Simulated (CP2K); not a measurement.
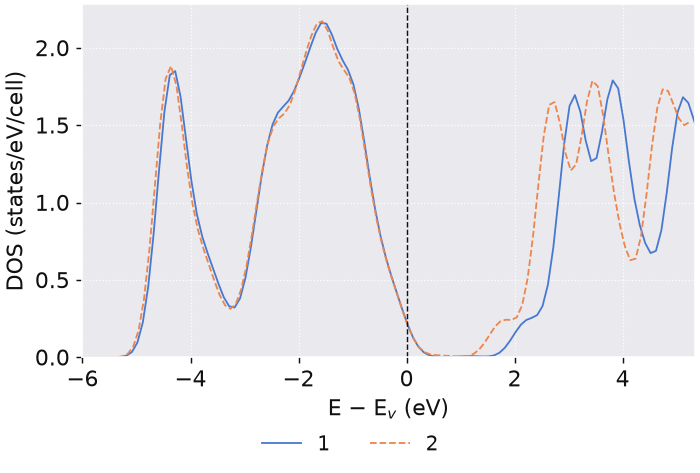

Total densities of states of zincblende CdTe, space group F-43m, 2 atoms in the primitive cell (cubic a = 6.410 Å), by two methods on the same cell. The DOS curves are built from the levels of the k mesh with Gaussians 0.55 eV wide, which also blur the band edges; ripples of that width can come from the mesh. Each is counted from its own valence-band top.

**Which curve is which? The methods: LDA, MS2.**

1 is MS2; 2 is LDA. MS2 gives a gap of 1.17 eV and LDA gives a gap of 0.65 eV.

Settings. MS2: POTENTIAL_UZH Te GTH-PBE-q6, Cd GTH-PBE-q12; TZVP-MOLOPT-PBE-GTH basis, no spin polarisation, no spin-orbit coupling, 7×7×7 k mesh, Fermi-Dirac smearing of 0.05 eV (CP2K 2026.2). LDA: GTH_POTENTIALS Te GTH-PADE-q6, Cd GTH-PADE-q12; TZVP-MOLOPT-PBE-GTH basis, no spin polarisation, no spin-orbit coupling, 7×7×7 k mesh, Fermi-Dirac smearing of 0.026 eV (CP2K 2026.2).

Gaps are the smallest over all k points computed. The cell is at 4 GPa in MS2 and 1 GPa in LDA. The basis of atomic orbitals isn't converged, which shifts gaps and empty levels. Spin-orbit coupling is left out, which matters for Te. LDA, GGA and most meta-GGA functionals understate gaps. MS2: the potentials were made for another functional.

Wall times with 2 atoms in the input: LDA band structure, 14 s on 2 threads; MS2 band structure, 64 s on one thread. They ran on Arm Neoverse V1. Launch command of the longer: `OMP_NUM_THREADS=1 cp2k.psmp -i cdte_bands.inp -o cdte_bands.out`. Each time covers all that its run computed. The hosts were shared, so the times are rough.
